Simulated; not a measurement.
The calculation's input:

```
crystal:
  lattice:
    - [2.421291, 0.0, 0.0]
    - [0.0, 6.445952, 0.0]
    - [0.0, 0.0, 7.067043]
  atoms:
    - { symbol: Cu, position: [0.0, 0.5, 0.0] }
    - { symbol: O, position: [0.0, 0.5, 0.412435] }
    - { symbol: O, position: [0.0, 0.5, 0.587565] }
basis:
  ecutwfc: 420
kpoints:
  mp_grid: { grid: [18, 8, 6] }
hamiltonian:
  xc: pbe
scf:
  occupations: { method: gaussian, width: 0.1 }
  lower_state_search: "off"
output:
  forces: true
  stress: true
  eigenvalues: true
  write_density: true
  write_potential: true
  elf: true
  volumetric_format: npy
relax:
  adjacent_minimum: "off"
  f_tol: 0.01
  max_steps: 60
  cell: { stress_tol: 0.05 }
```

Launched as:

```sh
dft run input.yaml --threads 1 --pin off --max-ram 2560MiB --backend cpu --events-out ev --progress --plain --runs-dir out
```

Below, planes, directions and counts refer to the conventional cell (a = 2.30 Å, b = 6.19 Å, c = 7.96 Å, α = 90.00°, β = 90.00°, γ = 90.00°).

The fields are those of the relaxed geometry.

Space group Pmmm; a cell that goes back to a database of computed crystals (as listed there, or changed since), not necessarily the ambient phase; computed without spin polarisation.

Theory: DFT PBE, scalar-relativistic, plane waves, PAW.

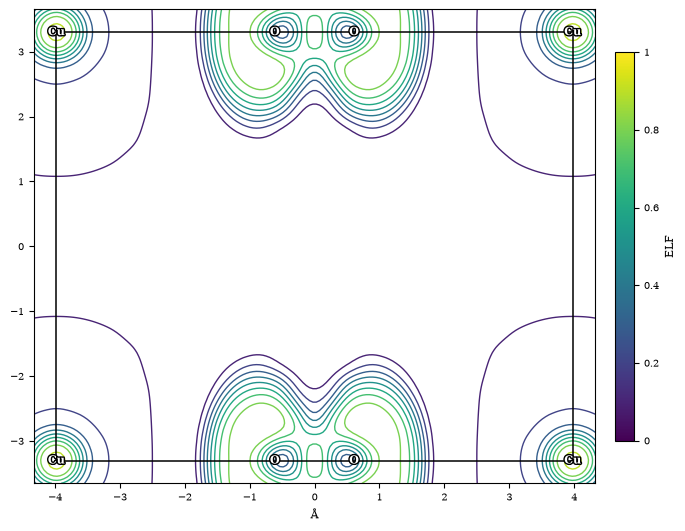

CuO₂. Electron localisation function on the (11̄0) plane of the conventional cell.

Interpret the plot.

- Atoms in the plane: Cu and O.
- O–O (1.22 Å): the ELF peaks at about 0.75 between the atoms.
- The ELF also peaks beside O, away from the bonds: lone-pair regions.
- The features right at Cu lie inside the PAW spheres, where the map follows smoothed inner orbitals and isn't to be read closely.

Run time: the PBE cell relaxation behind this (3 atoms in its input) needed 4.5 min of wall time on one thread of Intel Xeon 6975P-C (Granite Rapids), with a peak memory of 0.7 GiB. The host was shared, and the program was a development build.
